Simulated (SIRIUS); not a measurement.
# Ti3AlC (Pm-3m) in SIRIUS: notebook

Runs on Ti3AlC. Level: PBE. Tasks: single point.

Everything below comes from runs of SIRIUS 7.10.0. Logs are shortened: lines on timing, memory, paths and dates and some standing lists are left out, and cuts for length are marked. The log counts tension as positive stress, the text compression.

### Step 1. Starting point

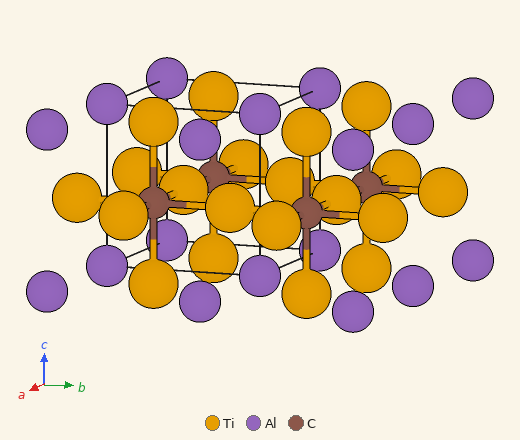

The structure, seen slightly off an axis (titanium amber, aluminium purple, carbon brown).

The cell comes from a database or a generator and needn't be the stable form of this composition.

### Step 2. Single point, PBE

sirius.json reads:

```json
{
  "control": {
    "processing_unit": "cpu",
    "verbosity": 2,
    "num_bands_to_print": 31,
    "print_forces": true,
    "print_stress": true
  },
  "parameters": {
    "electronic_structure_method": "pseudopotential",
    "xc_functionals": ["XC_GGA_X_PBE", "XC_GGA_C_PBE"],
    "gk_cutoff": 9.2,
    "pw_cutoff": 18.4,
    "ngridk": [5, 5, 5],
    "shiftk": [0, 0, 0],
    "smearing": "fermi_dirac",
    "smearing_width": 0.0018374661,
    "num_bands": 31,
    "num_mag_dims": 0,
    "num_dft_iter": 100,
    "energy_tol": 1e-08,
    "density_tol": 1e-06
  },
  "iterative_solver": {
    "type": "davidson",
    "min_tolerance": 1e-09,
    "tolerance_scale": [0.1, 0.25]
  },
  "mixer": {
    "type": "anderson",
    "beta": 0.7,
    "max_history": 8
  },
  "settings": {
    "tol_ne": 1e-10,
    "pseudo_grid_cutoff": 6.5
  },
  "unit_cell": {
    "lattice_vectors": [
      [1.0, 0.0, 0.0],
      [0.0, 1.0, 0.0],
      [0.0, 0.0, 1.0]
    ],
    "lattice_vectors_scale": 7.8800395106,
    "atom_coordinate_units": "lattice",
    "atom_types": ["Ti", "Al", "C"],
    "atom_files": {
      "Ti": "Ti.json",
      "C": "C.json",
      "Al": "Al.json"
    },
    "atoms": {
      "Ti": [
        [0.0, 0.5, 0.5],
        [0.5, 0.0, 0.5],
        [0.5, 0.5, 0.0]
      ],
      "Al": [
        [0.0, 0.0, 0.0]
      ],
      "C": [
        [0.5, 0.5, 0.5]
      ]
    }
  }
}
```

Potentials or basis: PseudoDojo 0.4.1 PBE standard (scalar relativistic).

The run is started by

```
$ upf_to_json Ti.upf
$ upf_to_json C.upf
$ upf_to_json Al.upf
$ OMP_NUM_THREADS=1 sirius.scf --input=sirius.json --output=out.json --task=0
```

Standard output:

```text
[info] SIRIUS version : 7.10.0
[info] number of MPI ranks           : 1
[info] MPI grid                      : 1 1
[info] maximum number of OMP threads : 1
[fft] FFT context for density and potential
[fft] =====================================
[fft]   comm size                             : 1
[fft]   plane wave cutoff                     : 18.4
[fft]   grid size                             : 50 50 50   total : 125000
[fft]   grid limits                           : -24 25   -24 25   -24 25
[fft]   number of G-vectors within the cutoff : 25742
[fft]   local number of G-vectors             : 25742
[fft]   number of G-shells                    : 1343
[fft] FFT context for coarse grid
[fft] =====================================
[fft]   comm size                             : 1
[fft]   plane wave cutoff                     : 18.4
[fft]   grid size                             : 50 50 50   total : 125000
[fft]   grid limits                           : -24 25   -24 25   -24 25
[fft]   number of G-vectors within the cutoff : 25742
[fft]   local number of G-vectors             : 25742
[fft]   number of G-shells                    : 1343
[unit cell] lattice vectors
[unit cell]   a1 :       7.8800395106      0.0000000000      0.0000000000
[unit cell]   a2 :       0.0000000000      7.8800395106      0.0000000000
[unit cell]   a3 :       0.0000000000      0.0000000000      7.8800395106
[unit cell] reciprocal lattice vectors
[unit cell]   b1 :       0.7973545436      0.0000000000      0.0000000000
[unit cell]   b2 :       0.0000000000      0.7973545436      0.0000000000
[unit cell]   b3 :       0.0000000000      0.0000000000      0.7973545436
[unit cell] unit cell volume :       489.31123220 [a.u.^3]
[unit cell] 1/sqrt(omega)    :         0.04520718
[unit cell] MT volume        :         0.00000000 ( 0.00%)
[unit cell] IT volume        :       489.31123220 (100.00%)
[unit cell] number of atom types : 3
[unit cell] type id : 0 symbol : Ti mt_radius :  15.850000 num_atoms : 3
[unit cell] type id : 1 symbol : Al mt_radius :  18.750000 num_atoms : 1
[unit cell] type id : 2 symbol :  C mt_radius :  12.470000 num_atoms : 1
[unit cell] total number of atoms : 5
[unit cell] number of symmetry classes : 3
[unit cell] number of PAW atoms : 0
[unit cell] atom id  type id  class id             position                      vector_field
[unit cell] ------------------------------------------------------------------------------------------
[unit cell]      0        0        0      0.00000   0.50000   0.50000      0.00000   0.00000   0.00000
[unit cell]      1        0        0      0.50000   0.00000   0.50000      0.00000   0.00000   0.00000
[unit cell]      2        0        0      0.50000   0.50000   0.00000      0.00000   0.00000   0.00000
[unit cell]      3        1        1      0.00000   0.00000   0.00000      0.00000   0.00000   0.00000
[unit cell]      4        2        2      0.50000   0.50000   0.50000      0.00000   0.00000   0.00000
[unit cell] atom id         position (Cartesian, a.u.)
[unit cell] ---------------------------------------------
[unit cell]      0       0.000000    3.940020    3.940020
[unit cell]      1       3.940020    0.000000    3.940020
[unit cell]      2       3.940020    3.940020    0.000000
[unit cell]      3       0.000000    0.000000    0.000000
[unit cell]      4       3.940020    3.940020    3.940020
[unit cell] class id : 0 atom id : 0 1 2
[unit cell] class id : 1 atom id : 3
[... 339 lines left out ...]
[diagonalize] ik:    2   -1.635522   -1.633720   -1.632572   -0.768641   -0.768641   -0.766548   -0.763227   -0.763227   -0.762374   -0.761074   -0.757037   -0.757037    0.047351    0.220945    0.311645    0.345774    0.361231    0.361231    0.400592    0.400592    0.415913    0.428591    0.479681    0.483957    0.508981    0.508981    0.527001    0.540586    0.575460    0.575460    0.583126
[diagonalize] ik:    3   -1.636003   -1.633049   -1.632763   -0.771037   -0.769523   -0.767738   -0.763891   -0.762579   -0.761130   -0.759412   -0.756790   -0.755331    0.038700    0.217405    0.327990    0.350817    0.362439    0.380254    0.392043    0.402211    0.416592    0.420550    0.484787    0.492587    0.496405    0.514062    0.524145    0.545988    0.569481    0.575150    0.584265
[diagonalize] ik:    4   -1.635256   -1.633723   -1.632827   -0.769865   -0.767665   -0.766732   -0.764642   -0.763229   -0.762184   -0.759989   -0.758027   -0.755734    0.056621    0.229763    0.303175    0.328011    0.351179    0.354192    0.390484    0.399555    0.430632    0.440227    0.473551    0.480070    0.510031    0.516775    0.519766    0.533771    0.558283    0.583182    0.591874
[diagonalize] ik:    5   -1.634595   -1.633803   -1.633396   -0.770582   -0.769142   -0.765325   -0.764097   -0.763316   -0.763297   -0.760306   -0.757931   -0.754492    0.074838    0.250014    0.275045    0.294568    0.339897    0.365632    0.373960    0.397674    0.451890    0.461172    0.464317    0.474760    0.500614    0.510961    0.522100    0.528533    0.538460    0.584543    0.586826
[diagonalize] ik:    6   -1.635718   -1.633045   -1.633045   -0.772269   -0.767473   -0.767473   -0.763239   -0.763239   -0.762219   -0.760470   -0.755681   -0.755681    0.047904    0.225751    0.325767    0.325767    0.345630    0.383254    0.390228    0.390228    0.428103    0.428103    0.486536    0.497135    0.497135    0.514381    0.514381    0.530774    0.558379    0.575941    0.587757
[diagonalize] ik:    7   -1.635034   -1.633725   -1.633039   -0.772143   -0.767394   -0.767020   -0.764913   -0.763972   -0.760906   -0.759598   -0.756411   -0.755892    0.065902    0.237337    0.297743    0.320417    0.320621    0.361792    0.389071    0.395101    0.441589    0.446411    0.477509    0.481827    0.497980    0.515656    0.518554    0.523428    0.566356    0.570955    0.591982
[diagonalize] ik:    8   -1.634479   -1.633799   -1.633506   -0.773832   -0.769397   -0.767193   -0.766951   -0.761133   -0.760208   -0.757920   -0.757358   -0.754549    0.084331    0.253865    0.273559    0.287825    0.313130    0.371864    0.378476    0.396720    0.458635    0.460894    0.473905    0.475793    0.487083    0.495542    0.522522    0.526871    0.555263    0.579790    0.581433
[diagonalize] ik:    9   -1.634183   -1.633792   -1.633792   -0.777079   -0.769466   -0.769340   -0.769340   -0.758097   -0.758097   -0.757770   -0.754719   -0.754719    0.103663    0.261943    0.270362    0.270362    0.277087    0.384628    0.394009    0.394009    0.464823    0.464823    0.471130    0.471921    0.471921    0.480134    0.524461    0.524461    0.570721    0.570721    0.572122
[find] Charges and magnetic moments
[find] --------------------------------------------------------------------------------
[find] total charge          : 43.000000
[find] Energy
[find] --------------------------------------------------------------------------------
[find] valence_eval_sum               :     -17.42536639
[find] <rho|V^{XC}>                   :     -32.74648581
[find] <rho|E^{XC}>                   :     -29.46611284
[find] <mag|B^{XC}>                   :       0.00000000
[find] <rho|V^{H}>                    :      94.41264846
[find] one-electron contribution      :     -79.09152904 (Ha),    -158.18305808 (Ry)
[find] hartree contribution           :      47.20632423
[find] xc contribution                :     -29.46611284
[find] ewald contribution             :    -125.16708620
[find] PAW contribution               :       0.00000000
[find] smearing (-TS)                 :      -0.00104608
[find] SCF correction                 :       0.00004124
[find] Total energy                   :    -186.51836261 (Ha),    -373.03672522 (Ry)
[find] Free energy (E-TS)             :    -186.51940870 (Ha),    -373.03881739 (Ry)
[find] band gap (eV)                  :       0.00000000
[find] Efermi                         :       0.45756724
[find] iteration : 12, RMS : 3.839323001190e-07, energy difference : -3.494221800793e-09
[find] Hartree energy of density residual : 1.176837490475e-10
[find] bands are converged : true
[find] iterative solver converged : true
[find] converged after 13 SCF iterations!
[find] Charges and magnetic moments
[find] --------------------------------------------------------------------------------
[find] total charge          : 43.000000
[find] Energy
[find] --------------------------------------------------------------------------------
[find] valence_eval_sum               :     -17.42536639
[find] <rho|V^{XC}>                   :     -32.74648581
[find] <rho|E^{XC}>                   :     -29.46611284
[find] <mag|B^{XC}>                   :       0.00000000
[find] <rho|V^{H}>                    :      94.41264846
[find] one-electron contribution      :     -79.09152904 (Ha),    -158.18305808 (Ry)
[find] hartree contribution           :      47.20632423
[find] xc contribution                :     -29.46611284
[find] ewald contribution             :    -125.16708620
[find] PAW contribution               :       0.00000000
[find] smearing (-TS)                 :      -0.00104608
[find] SCF correction                 :       0.00004124
[find] Total energy                   :    -186.51836261 (Ha),    -373.03672522 (Ry)
[find] Free energy (E-TS)             :    -186.51940870 (Ha),    -373.03881739 (Ry)
[find] band gap (eV)                  :       0.00000000
[find] Efermi                         :       0.45756724
[ground_state] === stress tensor components [kbar] ===
[ground_state] === stress_kin ===
[ground_state] -30204.054110    0.000000    0.000000
[ground_state]     0.000000-30204.054110   -0.000000
[ground_state]     0.000000   -0.000000-30204.054110
[ground_state] === stress_har ===
[ground_state] -9461.311707    0.000000    0.000000
[ground_state]     0.000000-9461.311707   -0.000000
[ground_state]     0.000000   -0.000000-9461.311707
[ground_state] === stress_ewald ===
[ground_state] 25086.571287    0.000000    0.000000
[ground_state]     0.00000025086.571287   -0.000000
[ground_state]     0.000000   -0.00000025086.571287
[ground_state] === stress_vloc ===
[ground_state] 12161.748414   -0.000000   -0.000000
[ground_state]    -0.00000012161.748414    0.000000
[ground_state]    -0.000000    0.00000012161.748414
[ground_state] === stress_xc ===
[ground_state]  2175.615753    0.000000   -0.000000
[ground_state]     0.000000 2175.615753    0.000000
[ground_state]    -0.000000    0.000000 2175.615753
[ground_state] === stress_core ===
[ground_state]  3169.115835    0.000000    0.000000
[ground_state]     0.000000 3169.115835    0.000000
[ground_state]     0.000000    0.000000 3169.115835
[ground_state] === stress_nonloc ===
[ground_state] -2937.714767    0.000000   -0.000000
[ground_state]     0.000000-2937.714767    0.000000
[ground_state]    -0.000000    0.000000-2937.714767
[ground_state] === stress_us_nl ===
[ground_state] -2937.714767    0.000000   -0.000000
[ground_state]     0.000000-2937.714767    0.000000
[ground_state]    -0.000000    0.000000-2937.714767
[ground_state] === stress_total ===
[ground_state]   -10.029295   -0.000000    0.000000
[ground_state]    -0.000000  -10.029295   -0.000000
[ground_state]     0.000000   -0.000000  -10.029295
[ground_state] ==== total Forces in Ha/bohr =====
[ground_state] atom:    0, force:       0.0000000      0.0000000      0.0000000
[ground_state] atom:    1, force:       0.0000000      0.0000000      0.0000000
[ground_state] atom:    2, force:       0.0000000      0.0000000      0.0000000
[ground_state] atom:    3, force:       0.0000000      0.0000000      0.0000000
[ground_state] atom:    4, force:       0.0000000      0.0000000      0.0000000
[ground_state] ==== ultrasoft contribution from Qij =====
[ground_state] atom:    0, force:       0.0000000      0.0000000      0.0000000
[ground_state] atom:    1, force:       0.0000000      0.0000000      0.0000000
[ground_state] atom:    2, force:       0.0000000      0.0000000      0.0000000
[ground_state] atom:    3, force:       0.0000000      0.0000000      0.0000000
[ground_state] atom:    4, force:       0.0000000      0.0000000      0.0000000
[ground_state] ==== non-local contribution from Beta-projector =====
[ground_state] atom:    0, force:       0.0000000      0.0000000      0.0000000
[ground_state] atom:    1, force:       0.0000000      0.0000000      0.0000000
[ground_state] atom:    2, force:       0.0000000      0.0000000      0.0000000
[ground_state] atom:    3, force:       0.0000000      0.0000000      0.0000000
[ground_state] atom:    4, force:       0.0000000      0.0000000      0.0000000
[ground_state] ==== contribution from local potential =====
[ground_state] atom:    0, force:       0.0000000      0.0000000      0.0000000
[ground_state] atom:    1, force:       0.0000000      0.0000000      0.0000000
[ground_state] atom:    2, force:       0.0000000      0.0000000      0.0000000
[ground_state] atom:    3, force:       0.0000000      0.0000000      0.0000000
[ground_state] atom:    4, force:       0.0000000      0.0000000      0.0000000
[ground_state] ==== contribution from core density =====
[ground_state] atom:    0, force:       0.0000000      0.0000000      0.0000000
[ground_state] atom:    1, force:       0.0000000      0.0000000      0.0000000
[ground_state] atom:    2, force:       0.0000000      0.0000000      0.0000000
[ground_state] atom:    3, force:       0.0000000      0.0000000      0.0000000
[ground_state] atom:    4, force:       0.0000000      0.0000000      0.0000000
[ground_state] ==== Ewald forces from ions =====
[ground_state] atom:    0, force:       0.0000000      0.0000000      0.0000000
[ground_state] atom:    1, force:       0.0000000      0.0000000      0.0000000
[ground_state] atom:    2, force:       0.0000000      0.0000000      0.0000000
[ground_state] atom:    3, force:       0.0000000      0.0000000      0.0000000
[ground_state] atom:    4, force:       0.0000000      0.0000000      0.0000000
[~DFT_ground_state] local op. applied: 10447
[~DFT_ground_state] evp. work count: 1449.86
[~DFT_ground_state] number of iterative solver steps: 673
```

Wall time 80 s (1 thread of Arm Neoverse V1, shared host); peak memory 0.38 GiB.

Results:

| Item | Value |
| --- | --- |
| Free energy | -5075.4517 eV |
| Pressure | 1.0 GPa |
| Band gap on the k mesh | none (metal or under the smearing width) |

### Step 3. Single point, PBE

Edit sirius.json of step 2 so:

```diff
@@ -11,4 +11,4 @@
     "xc_functionals": ["XC_GGA_X_PBE", "XC_GGA_C_PBE"],
-    "gk_cutoff": 9.2,
-    "pw_cutoff": 18.4,
+    "gk_cutoff": 9.3,
+    "pw_cutoff": 18.6,
     "ngridk": [5, 5, 5],
```

Potentials or basis: in-house norm-conserving set, PBE (scalar relativistic).

The run is started by

```
$ upf_to_json Ti.upf
$ upf_to_json C.upf
$ upf_to_json Al.upf
$ OMP_NUM_THREADS=1 sirius.scf --input=sirius.json --output=out.json --task=0
```

Run time: 84 s. Hardware: 1 thread of Arm Neoverse V1, shared host; peak memory 0.38 GiB.

It converged, with:

| Quantity | Value |
| --- | --- |
| Free energy | -5189.3478 eV |
| Pressure | 1.0 GPa |
| Band gap on the k mesh | none (metal or under the smearing width) |

Levels at points of the mesh, in eV from the Fermi level:
```
           k point  band 20  band 21  band 22  band 23  band 24  band 25
(0.00, 0.00, 0.00)    -1.55    -1.55    -1.55     1.33     1.33     1.33
```

(Continued in part 2 of 3.)
